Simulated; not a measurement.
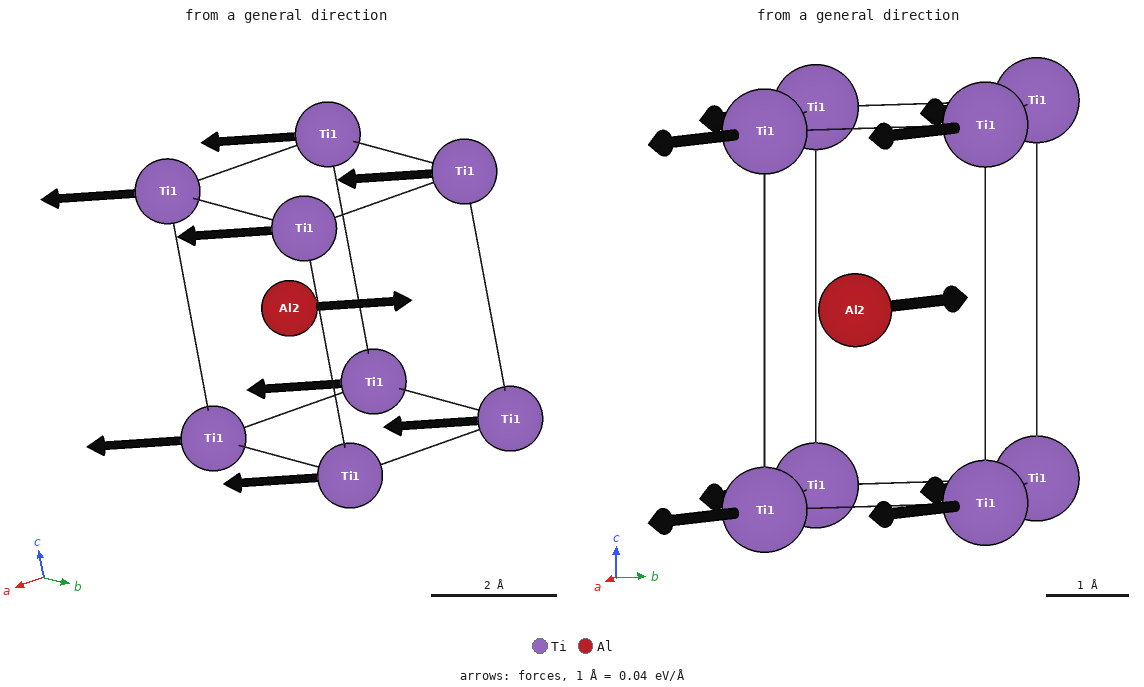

Drawn in the spheres-only manner and seen from two general directions. Atoms at the boundary of the cell (the run's own, in a reduced setting) (the box) are drawn once for each face, edge or corner they touch. The arrows are the computed forces on the atoms.

System: TiAl. All computed values are from DFT PBEsol, scalar-relativistic, plane waves, PAW. Settings: plane-wave cutoff 420 eV, k-points about 0.14 Å⁻¹ apart, Gaussian smearing of 0.15 eV, no spin polarisation.

**Are the atoms in equilibrium?**

No. The atoms still feel forces of up to about 0.064 eV/Å, above a usual threshold of 0.01 to 0.03 eV/Å.

**Which atom is furthest from force balance?**

Ti1 and Al2, about 0.064 eV/Å.

The model was built from a structure listed in the Materials Project. The cell was then strained or its atoms displaced on purpose. A calculation with the program used it as input.

Cost: the PBEsol single point behind this (2 atoms in its input) needed 40 s of wall time on one thread of Intel Xeon at 2.5 GHz (Skylake/Cascade Lake), with a peak memory of 0.56 GiB. The host was shared, and the program was a development build.
